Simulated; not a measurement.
Consider Y2Ti2O7.

```
Y Ti O
1.0
     0.00000    5.04721    5.04721
     5.04721    0.00000    5.04721
     5.04721    5.04721    0.00000
Y Ti O
4 4 14
Direct
  0.12500 0.12500 0.12500
  0.62500 0.12500 0.12500
  0.12500 0.12500 0.62500
  0.12500 0.62500 0.12500
  0.62500 0.62500 0.62500
  0.12500 0.62500 0.62500
  0.62500 0.62500 0.12500
  0.62500 0.12500 0.62500
  0.54537 0.95463 0.95463
  0.70463 0.29537 0.70463
  0.95463 0.54537 0.54537
  0.29537 0.70463 0.29537
  0.95463 0.54537 0.95463
  0.70463 0.70463 0.29537
  0.54537 0.95463 0.54537
  0.29537 0.29537 0.70463
  0.70463 0.29537 0.29537
  0.95463 0.95463 0.54537
  0.29537 0.70463 0.70463
  0.54537 0.54537 0.95463
  0.00000 0.00000 0.00000
  0.25000 0.25000 0.25000
```

Space group Fd-3m; computed without spin polarisation.

These are results of DFT r2SCAN, scalar-relativistic, plane waves, PAW, not measurements.

Question: Predict the valence pseudo-density and electron localisation function between the atoms.

Answer: Ti–O (1.96 Å): the density is about 0.71 e/Å³ at the midpoint; the ELF peaks at about 0.85 in the valence shell of O, 0.6 Å from its nucleus, and is about 0.20 at the midpoint: no localised pair shows between them.
Y–O (2.19 Å): ρ at the midpoint is about 0.53 e/Å³; the ELF peaks at about 0.80 in the valence shell of O, 0.6 Å from its nucleus, and drops to about 0.15 between the two atoms: a largely ionic contact.
Y–O (2.48 Å): ρ is about 0.26 e/Å³ halfway; the ELF is about 0.10 at the midpoint; a largely ionic contact.

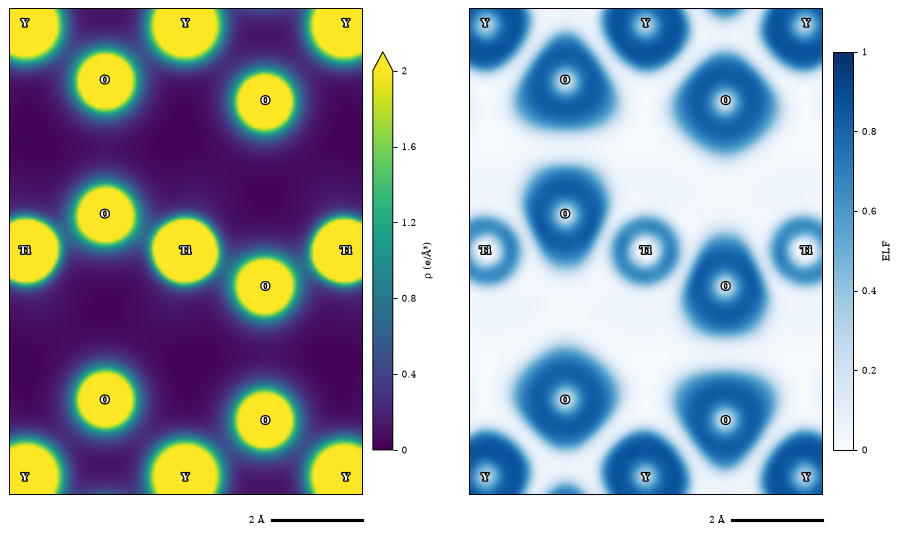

Computed valence pseudo-density and electron localisation function on the (011̄) plane of the calculation cell, in this order. 

Core electrons are frozen (PAW), and the valence fields are smoothed inside the atomic spheres.

Time and hardware: the r2SCAN cell relaxation behind this (22 atoms in its input) took 65 s of wall time on 4 threads of Arm Neoverse V1, with a peak memory of 1.7 GiB. The command was `dft run input.yaml --threads 4 --pin off --max-ram 10240MiB --backend cpu --events-out ev --progress --plain --runs-dir out`. The host was shared with other jobs. The program was a development build.
